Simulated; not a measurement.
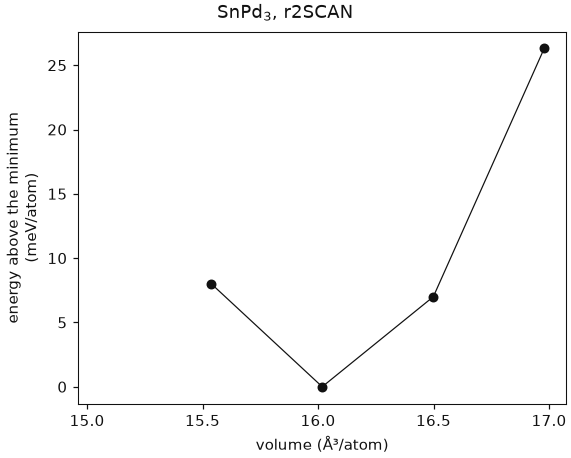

The picture above shows the energy above the minimum against volume for SnPd₃, space group Pm-3m (No. 221).

Starting cell:
```
CELL_PARAMETERS angstrom
4.00151 0.00000 0.00000
0.00000 4.00151 0.00000
0.00000 0.00000 4.00151
ATOMIC_POSITIONS crystal
Sn 0.00000 0.00000 0.00000
Pd 0.50000 0.50000 0.00000
Pd 0.00000 0.50000 0.50000
Pd 0.50000 0.00000 0.50000
```

Computed with an electronic-structure code: third-order Birch-Murnaghan fit to density functional energies at scaled volumes of the given relaxed cell, shape and atoms relaxed at each volume (as far as symmetry leaves them free); energies count from the fitted minimum; plane waves with PAW datasets, Γ-centred k mesh. Level: r2SCAN, no spin polarisation.

| setting | value |
| --- | --- |
| wave cutoff | 500 eV |
| k mesh | 10×10×10 |
| occupations | Gaussian |
| smearing width | 0.1 eV |

The point at volume 15.057 Å³/atom is left out of the plot. What does the calculation give there?

```tsv
volume (Å³/atom)	energy above the minimum (meV/atom)
15.057	34.3
```

Wall times with 4 atoms in the input, where recorded: r2SCAN single point (4 runs), 15 to 16 s each; r2SCAN cell relaxation, 83 s. They ran on one thread (processor not recorded). Each time covers all that its run computed. The program was a development build.
